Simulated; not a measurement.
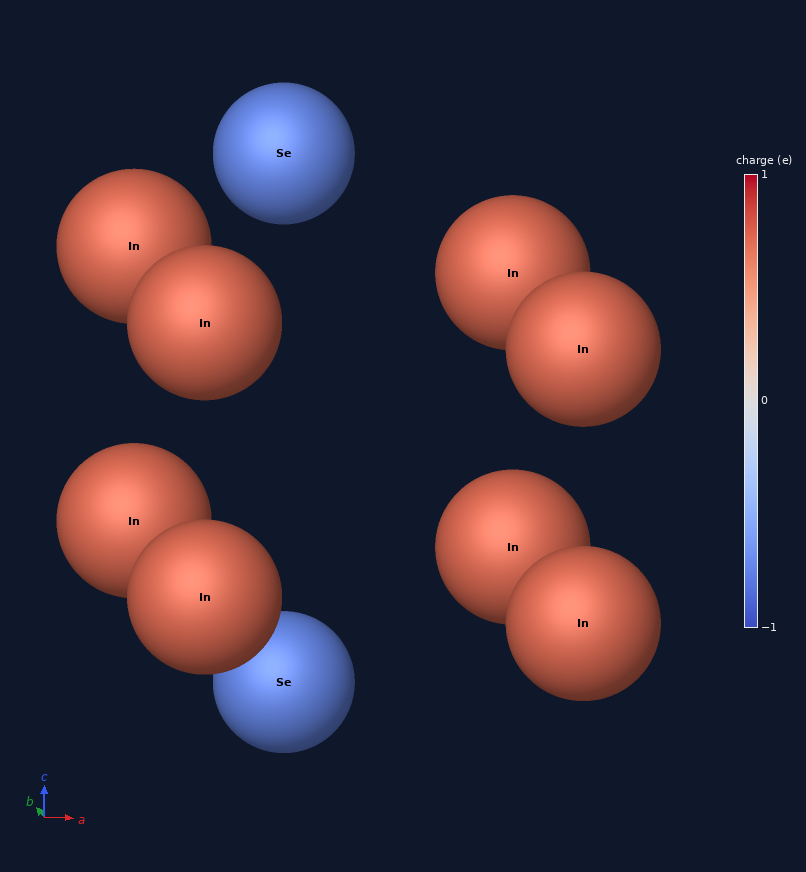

The image is a spheres-only drawing of a crystal, viewed from the side at a slight tilt. The cell isn't outlined and the vacuum is left out. The atoms of this InSe cell are coloured by their Bader charge.

The calculation used DFT PBE+D3(BJ), scalar-relativistic, plane waves, PAW, with a kinetic-energy cutoff of 420 eV, a 12×12×1 k-point grid, Gaussian smearing of 0.02 eV, no spin polarisation.

Question: Which way does the charge move?

Answer: Most positive: In; most negative: Se. Charges: about In +0.7 e; Se -0.7 e.

Starting structure: a structure based on an entry of the Materials Project, from which a slab or single sheet was cut. Earlier steps of the study, as a rule a relaxation of our own, may have changed the cell and positions, so they can lie some per cent off the listed ones. The program was used for an electronic-structure calculation on it.

Cost: the PBE+D3(BJ) single point behind this (4 atoms in its input) took 1.9 min (wall time) on 2 threads of Arm Neoverse V1, with a peak memory of 1.1 GiB. The host was shared with other jobs. The program was a development build.
